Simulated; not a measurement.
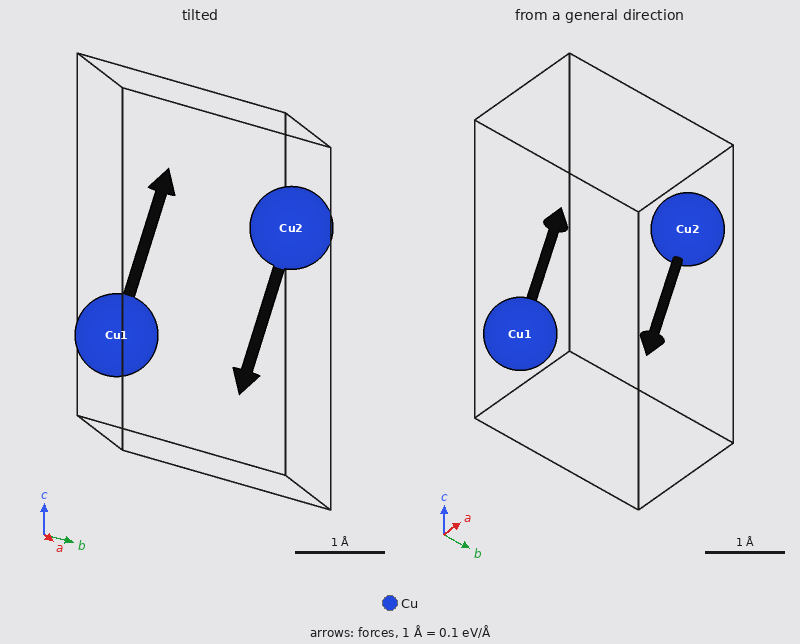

Drawn in the spheres-only manner and seen slightly off an axis and from a general direction. The cell (the run's own, in a reduced setting) is drawn as a box. The arrows are the computed forces on the atoms.

System: Cu. The calculation used DFT PBEsol, scalar-relativistic, plane waves, PAW, with E_cut = 420 eV, k-points about 0.11 Å⁻¹ apart, Gaussian smearing of 0.15 eV, no spin polarisation.

Question: Is this an equilibrium geometry?

Answer: No. The atoms still feel forces of up to about 0.15 eV/Å, above a usual threshold of 0.01 to 0.03 eV/Å.

Question: Which atom is furthest from force balance?

Answer: Cu1 and Cu2, about 0.15 eV/Å.

The initial geometry was a structure listed in the Materials Project. The cell was then strained or its atoms displaced on purpose. The program was used for an electronic-structure calculation on it.

Time and hardware: the PBEsol single point behind this (2 atoms in its input) needed 33 s of wall time on one thread of Intel Xeon 6975P-C (Granite Rapids), with a peak memory of 1.3 GiB. The host was shared, and the program was a development build.
